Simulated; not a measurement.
System: ZnCdSe2, space group R3m (No. 160), 4 atoms in the primitive cell, relaxed with r2SCAN; a = 4.159 Å, c = 20.590 Å (hexagonal axes). Starting point: PBE, built-in PAW set, no spin polarisation, no spin-orbit coupling, 4×4×4 k mesh, 420 eV cutoff, fixed occupations. Many-body step: G0W0 with empty bands 306, screening cutoff 120 eV and frequency treatment contour deformation.

In PBE the smallest gap over these k points is 0.68 eV, with direct gaps of 0.68 eV at Γ, 2.27 eV at Z and 3.03 eV at F.

> What does G0W0 give?

Over the k points that were corrected, the smallest gap goes from 0.68 eV in PBE (direct at Γ) to 1.43 eV in G0W0 (direct at Γ), a change of +0.75 eV (+109 %). Counted from the valence top, the lowest empty level moves by +0.75 eV at Γ, +0.82 eV at Z and +0.77 eV at F; over the 7 points that were corrected the shifts run from +0.74 to +0.82 eV: a spread of 0.08 eV on a mean of 0.78 eV, so one scissor shift describes this level well. The quasiparticle weight (renormalisation factor) lies between 0.72 and 0.76 for the top filled and first empty levels.

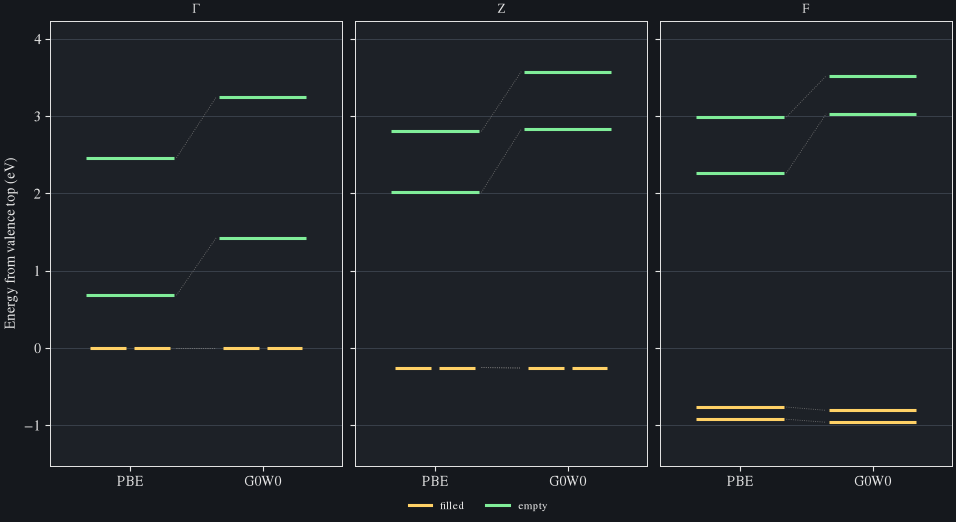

Levels at Γ, Z and F in PBE and in G0W0, each set counted from its own valence top. In reduced coordinates of the cell that was run, Z is (0.5, 0.5, 0.5) and F is (0.5, 0.5, 0).

| k point | PBE direct gap (eV) | G0W0 direct gap (eV) |
| --- | --- | --- |
| Γ | 0.68 | 1.43 |
| Z | 2.27 | 3.09 |
| F | 3.03 | 3.84 |

The k mesh is coarse (spacing up to 0.44 Å⁻¹), so the values aren't converged. The filled d shell of Cd and Zn makes such GW gaps lie low. The GW screening of so narrow a gap isn't settled on this k mesh. Spin-orbit coupling is left out, which matters for Se. The cell comes from a database of computed structures, and whether it is the stable form of this composition wasn't checked. Bands, cutoffs and mesh are finite, so these values aren't at the basis limit.

The run behind this (4 atoms in its input) needed 8.7 min (wall time) on 2 threads of Arm Neoverse V2, with a peak memory of 1.1 GiB. Command: `dft run input.yaml --threads 2 --pin off --max-ram 2211MiB --backend cpu --events-out ev --progress --plain --runs-dir out`. The host was shared, so the time is rough. The program was a development build.
